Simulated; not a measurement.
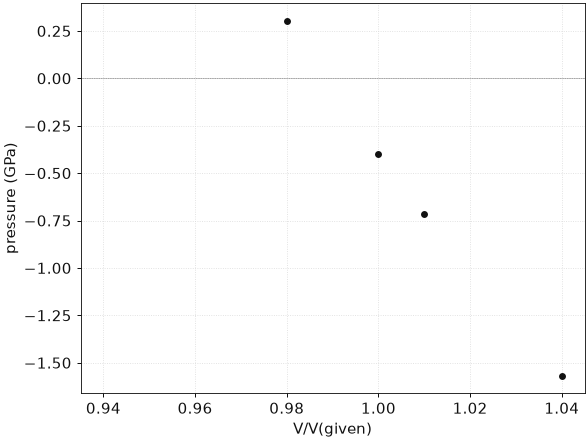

The plot gives the computed pressure against V/V(given) for CdI₂, space group P-3m1 (No. 164).

Structure:
```
CELL_PARAMETERS angstrom
4.24400 0.00000 0.00000
-2.12200 3.67541 0.00000
0.00000 0.00000 6.85900
ATOMIC_POSITIONS crystal
Cd 0.00000 0.00000 0.00000
I 0.33333 0.66667 0.24920
I 0.66667 0.33333 0.75080
```

Calculation: periodic Kohn-Sham DFT of a crystal at fixed atoms, scaled to the stated factor times the given cell; pressure positive in compression. Level: PBEsol.

```
       setting             value
        method  all-electron PAW
    relativity            scalar
        k mesh             8×8×5
   occupations       Fermi–Dirac
smearing width           0.03 eV
       nucleus          Gaussian
```

V(given) is 35.66 Å³/atom.

The point at V/V(given) 0.94 is left out of the plot. What does the calculation give there?

| V/V(given) | pressure (GPa) |
| --- | --- |
| 0.94 | 1.991 |

Note: field gradient without spin-orbit coupling on heavy atoms; no spin-orbit coupling on heavy atoms; the atomic fractions, and in a volume scan the shape, are frozen while scaling, which makes layered, chain and framework solids too stiff.

Timing: 5 timed runs behind this (inputs of 3 atoms) needed 10 to 22 s of wall time each (median 11 s), on one thread of Arm Neoverse V2. Launch command: `dft run input.yaml --threads 1 --pin off --max-ram 4096MiB --backend cpu --events-out ev --progress --plain --runs-dir out`. The hosts were shared, and the program was a development build.
